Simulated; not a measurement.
# ZnGa₂O₄: what the fields show

ZnGa₂O₄, 56 atoms, a = 8.45 Å, b = 8.45 Å, c = 8.45 Å, α = 90.00°, β = 90.00°, γ = 90.00°.

Space group Fd-3m; a cell that goes back to a database of computed crystals (as listed there, or changed since), not necessarily the ambient phase.

Theory: DFT PBE, scalar-relativistic, plane waves, PAW.

The density is the valence pseudo-density of a PAW calculation; it isn't the true density close to the nuclei.

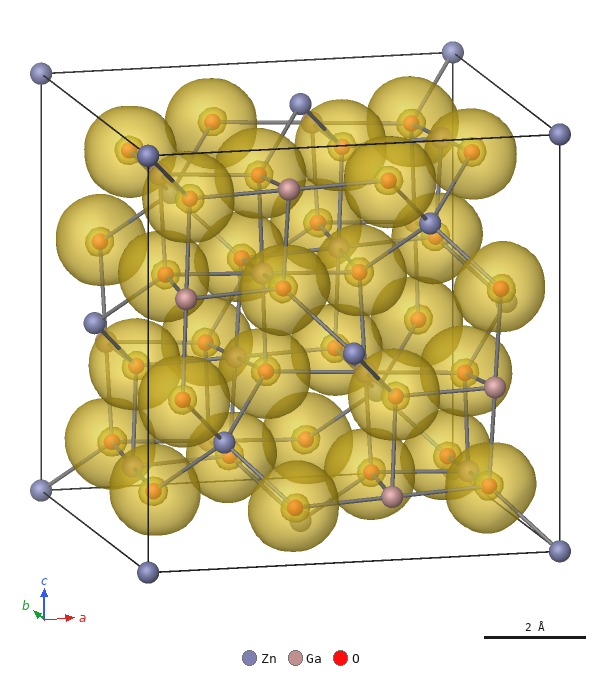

Figure 1. Isosurface of the electron localisation function at 0.6 (yellow), seen slightly off an axis. Core shells and regions of very low density are left out. Sticks mark near contacts.

Question: Describe the localisation domains.

Answer: At this value the surface marks out 32 regions wrapped around O (the valence shell of each), counted in one cell of 56 atoms. Any copies at cell faces, edges or corners count once.


Zn–O (2.00 Å): the ELF peaks at about 0.85 in the valence shell of O, 0.6 Å from its nucleus, and is about 0.25 at the midpoint: no shared electron pair shows on this line. Ga–O (2.02 Å): the ELF peaks at about 0.85 in the valence shell of O, 0.6 Å from its nucleus, and is about 0.30 at the midpoint.

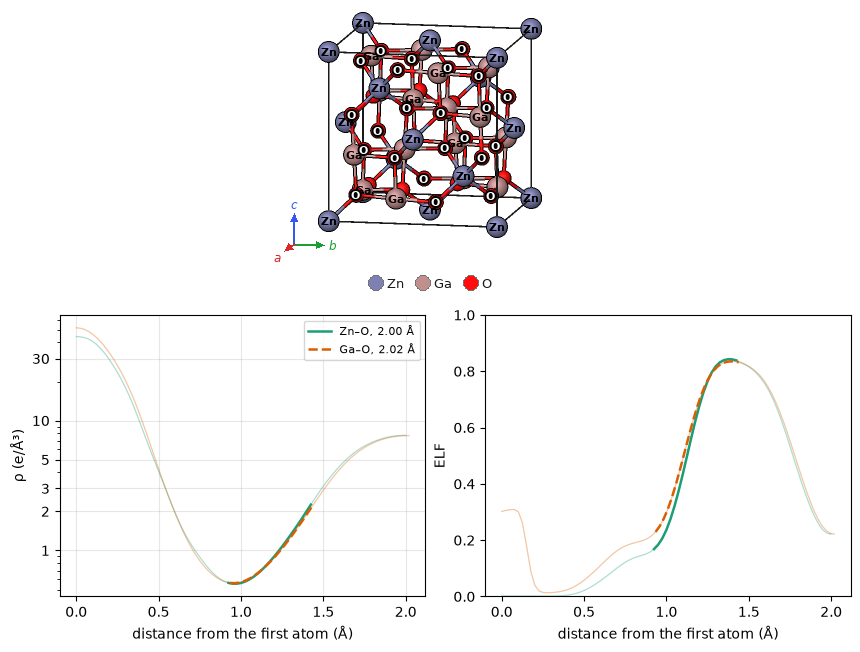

Figure 2. Valence charge density (pseudo) and ELF along straight lines between neighbouring atoms. Thin, pale parts lie inside the atomic spheres. The structure is drawn too.

Question: What can be read from the curves?

Answer: Zn–O (2.00 Å): ρ at the midpoint is about 0.56 e/Å³; the ELF peaks at about 0.85 in the valence shell of O, 0.6 Å from its nucleus, and is about 0.25 at the midpoint (no shared electron pair shows on this line).
Ga–O (2.02 Å): the density is about 0.57 e/Å³ at the midpoint; the ELF peaks at about 0.85 in the valence shell of O, 0.6 Å from its nucleus, and is about 0.30 at the midpoint.

Question: Does the calculation give a band gap?

Answer: It is gapped, with a Kohn–Sham gap of 2.3 eV on the k-point mesh (the band edges may lie off the mesh, which would make the gap smaller).

The PBE cell relaxation behind this (14 atoms in its input) took 16 s (wall time) on 8 threads of Arm Neoverse V1, with a peak memory of 0.92 GiB. Launch command: `dft run input.yaml --threads 8 --pin off --max-ram 14336MiB --backend cpu --events-out ev --progress --plain --runs-dir out`. The host was shared, so the time is rough. The program was a development build.
